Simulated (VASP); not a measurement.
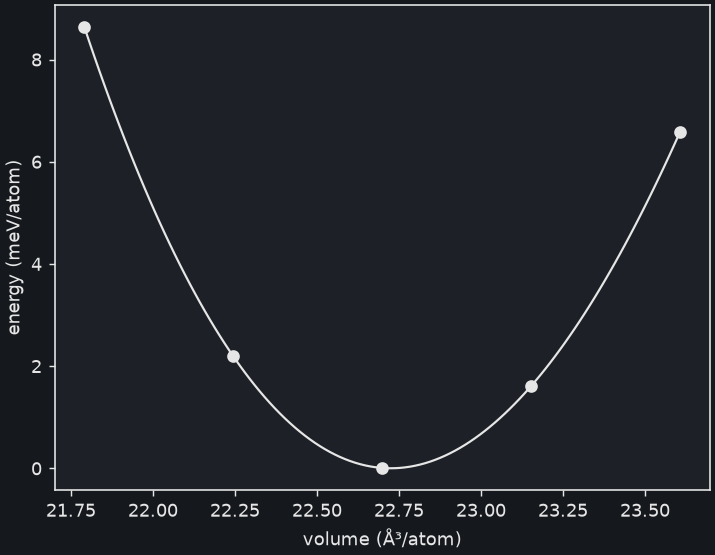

Plotted: energy against volume for CdCu₂GeSe₄, space group I-42m (No. 121).

Starting cell:
```cif
data_structure
_symmetry_space_group_name_H-M 'P 1'
_symmetry_Int_Tables_number 1
_cell_length_a 6.8556
_cell_length_b 6.8556
_cell_length_c 6.8556
_cell_angle_alpha 130.590
_cell_angle_beta 130.590
_cell_angle_gamma 72.465
_cell_volume 181.59
loop_
_atom_site_label
_atom_site_type_symbol
_atom_site_fract_x
_atom_site_fract_y
_atom_site_fract_z
_atom_site_occupancy
Cd1 Cd 0.00000 0.00000 0.00000 1
Se1 Se 0.13052 0.59563 0.00000 1
Se2 Se 0.86948 0.86948 0.46511 1
Se3 Se 0.59563 0.13052 0.00000 1
Se4 Se 0.40437 0.40437 0.53489 1
Ge1 Ge 0.50000 0.50000 0.00000 1
Cu1 Cu 0.75000 0.25000 0.50000 1
Cu2 Cu 0.25000 0.75000 0.50000 1
```

How it was computed, with VASP 6.6.1: plane-wave DFT, no spin polarisation; energies at scaled volumes of the given cell, shape and fractions fixed, counted from the fit's minimum, third-order Birch-Murnaghan fit. Level: PBEsol.

- k mesh: 6×6×6
- occupations: Gaussian
- smearing width: 0.02 eV
- potentials: VASP PAW PBE potentials, recommended
- wave cutoff: 520 eV

From this curve and the settings, what does the calculation give for the pressure at the same points?

The pressure falls from 3.05 GPa at volume 21.79 Å³/atom to −2.33 GPa at 23.61 Å³/atom, and changes sign near 22.71 Å³/atom.

```tsv
volume (Å³/atom)	pressure (GPa)
21.79	3.05
22.25	1.45
22.70	0.04
23.15	-1.22
23.61	-2.33
```

Caveats: the atomic fractions, and in a volume scan the shape, are frozen while scaling, which makes layered, chain and framework solids too stiff.

Cost: 6 timed runs behind this (PBEsol equation of state; inputs of 8 atoms) needed 61 s to 6 min of wall time each (median 73 s), on 4 MPI ranks of Intel Xeon 6975P-C (Granite Rapids). Launch command: `mpirun -np 4 vasp_std > vasp.out`. The hosts were shared with other jobs.
